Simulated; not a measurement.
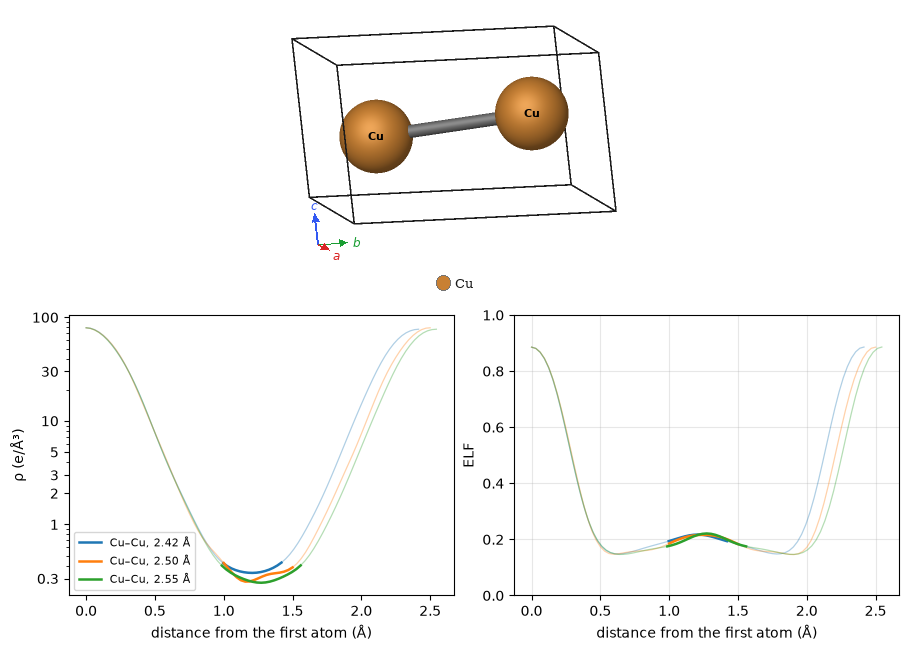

Figure 1: Cu. Valence pseudo-density and ELF along straight lines between neighbouring atoms. Thin, pale parts lie inside the atomic spheres. The structure is drawn too.

Space group P2₁/m; a point of a scan over the structure, not its minimum; a cell that goes back to a database of computed crystals (as listed there, or changed since), not necessarily the ambient phase; not relaxed (largest force 0.5 eV/Å); computed pressure about 3 GPa in this cell; computed without spin polarisation; PAW files of the earlier set (soft_1).

Level of theory: DFT PBE, scalar-relativistic, plane waves, PAW.

Core electrons are frozen (PAW), and the valence fields are smoothed inside the atomic spheres.

What can be read from the curves?

Cu–Cu (2.42 Å): ρ is about 0.34 e/Å³ halfway; the ELF is about 0.20 at the midpoint: no localised pair shows between them.
Cu–Cu (2.50 Å): the density is about 0.3 e/Å³ at the midpoint; the ELF is about 0.20 at the midpoint: no localised pair shows between them.
Cu–Cu (2.55 Å): the density is about 0.27 e/Å³ at the midpoint; the ELF is about 0.20 at the midpoint; no shared electron pair shows on this line.

Run time: the PBE single point behind this (2 atoms in its input) needed 73 s (wall time) on 2 threads of Arm Neoverse N1, with a peak memory of 0.95 GiB. The command was `dft run input.yaml --threads 2 --pin off --max-ram 4096MiB --backend cpu --events-out ev --progress --plain --runs-dir out`. The host was shared with other jobs. The program was a development build.
